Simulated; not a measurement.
System: ZrS.

The calculation's input:

```
crystal:
  lattice:
    - [2.5830753502, 2.5830753502, 0.0]
    - [-2.5830753502, 2.5830753502, 0.0]
    - [0.0, 0.0, 5.1144891935]
  atoms:
    - { symbol: Zr, position: [0.0, 0.0, 0.0] }
    - { symbol: Zr, position: [0.5, 0.5, 0.5] }
    - { symbol: S, position: [0.5, 0.5, 0.0] }
    - { symbol: S, position: [0.0, 0.0, 0.5] }
basis:
  ecutwfc: 420
kpoints:
  mp_grid: { grid: [14, 14, 10] }
hamiltonian:
  xc: pbesol
scf:
  occupations: { method: gaussian, width: 0.1 }
output:
  forces: true
  stress: true
  eigenvalues: true
  write_density: true
  write_potential: true
  elf: true
  volumetric_format: npy
```

Command:

```sh
dft run input.yaml --threads 1 --pin off --max-ram 2560MiB --backend cpu --events-out ev --progress --plain --runs-dir out
```

Below, planes, directions and counts refer to the conventional cell (a = 3.65 Å, b = 3.65 Å, c = 5.11 Å, α = 90.00°, β = 90.00°, γ = 90.00°).

Space group I4/mmm; changed on purpose from its base cell (strain along c alone, the other axes held, atoms relaxed: -1.0 %).

The calculation used DFT PBEsol, scalar-relativistic, plane waves, PAW.

Predict the valence pseudo-density and electron localisation function between the atoms.

Zr–S (2.58 Å): the density is about 0.36 e/Å³ at the midpoint; the ELF peaks at about 0.85 in the valence shell of S, 0.8 Å from its nucleus, and is about 0.25 at the midpoint; no shared electron pair shows on this line.

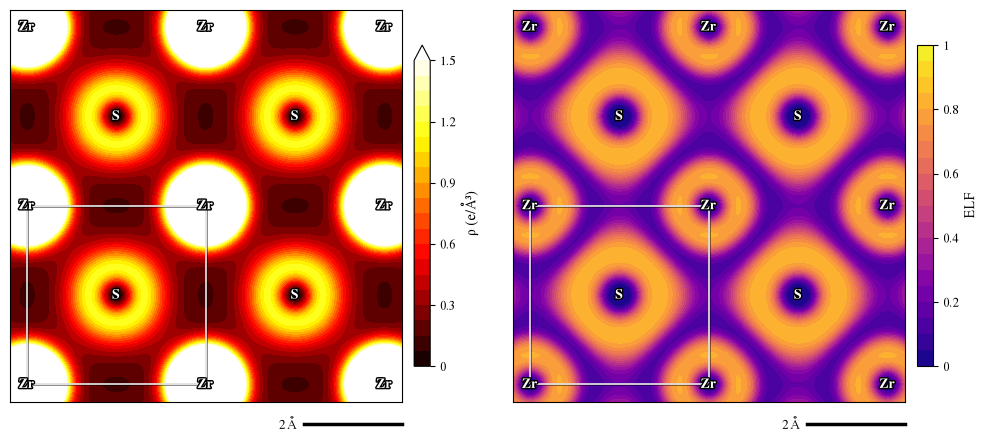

Computed valence pseudo-density and electron localisation function on the (001) plane of the conventional cell, in this order. 

Cost: the PBEsol single point behind this (4 atoms in its input) took 25 s of wall time on one thread of Arm Neoverse V2, with a peak memory of 0.53 GiB. The host was shared with other jobs. The program was a development build.
